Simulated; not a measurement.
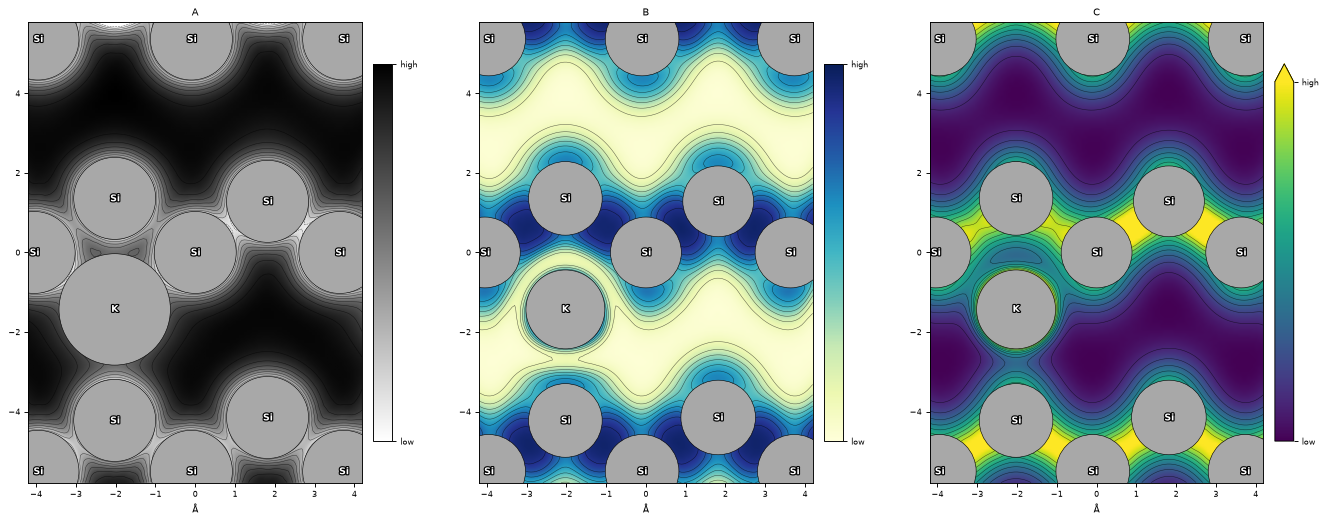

KSi₁₆ (cell charge +1, with a compensating background) (cell with a defect): 3 fields on the (11̄0) plane of the calculation cell, with unlabelled colour scales. Grey discs cover the atomic cores.

The calculation used DFT PBEsol, scalar-relativistic, plane waves, PAW.

Q: Which field does each panel show? The fields are: electron localisation function, electrostatic potential energy of an electron and valence pseudo-density.

A: Panel A: electrostatic potential energy of an electron (low next to the atoms, rising into the space between them). Panel B: electron localisation function. Panel C: valence pseudo-density. From the grid: Si–Si (2.23 Å): ρ is about 0.66 e/Å³ halfway; the ELF peaks at about 0.95 between the atoms.

Cost: the PBEsol relaxation behind this (17 atoms in its input) needed 13 s of wall time on 4 threads of AMD EPYC 9R45 (Zen 5), with a peak memory of 0.88 GiB. The host was shared, and the program was a development build.
